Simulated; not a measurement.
Here is a crystal structure:

```yaml
crystal:
  lattice:
    - [3.98890, 0.00000, 0.00000]
    - [0.00000, 3.79406, 0.00000]
    - [0.00000, 0.00000, 4.38594]
  atoms:
    - { symbol: Ti, position: [0.00000, 0.50000, 0.54484] }
    - { symbol: Si, position: [0.50000, 0.50000, 0.05666] }
    - { symbol: Ti, position: [0.00000, 0.00000, 0.04484] }
    - { symbol: Si, position: [0.50000, 0.00000, 0.55666] }
```

Question: What does this file describe?

Answer: Formula: TiSi. It belongs to space group Amm2 (No. 38) and has a base-centred orthorhombic lattice. The cell has 4 atoms, namely 2 Ti, 2 Si.

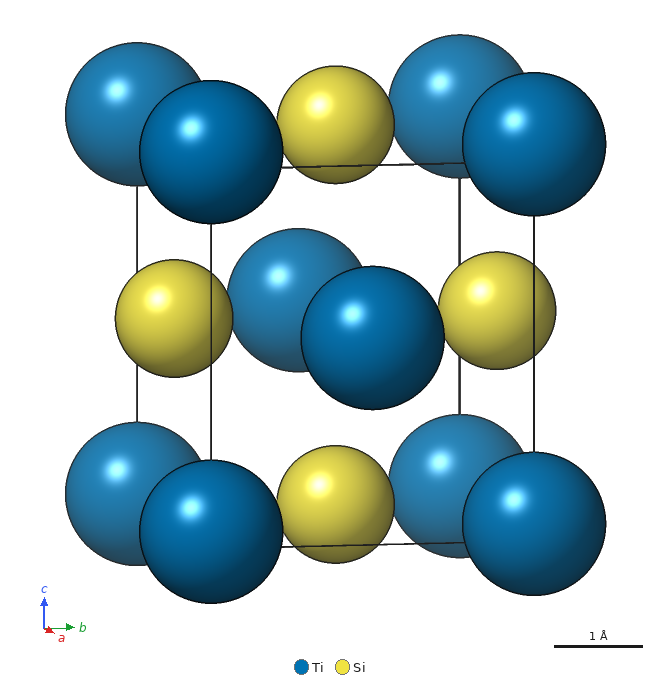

The crystal in a spheres-only representation, seen slightly off an axis. The conventional unit cell is outlined; an atom on or near a face, edge or corner is repeated at each equivalent position. Colours: titanium blue, silicon yellow.

The structure comes from a structure listed in the Materials Project. The cell was then strained or its atoms displaced on purpose. It was run through an electronic-structure code as a DFT input.

At this level of theory the run's own cell isn't at rest (stretched, at -17 GPa), so its distances can differ from those at equilibrium, the more so the softer the solid.

Cost: the PBEsol single point behind this (2 atoms in its input) took 32 s of wall time on one thread of Arm Neoverse V1, with a peak memory of 0.59 GiB. Command: `dft run input.yaml --threads 1 --pin off --max-ram 2560MiB --backend cpu --events-out ev --progress --plain --runs-dir out`. The host was shared with other jobs. The program was a development build.
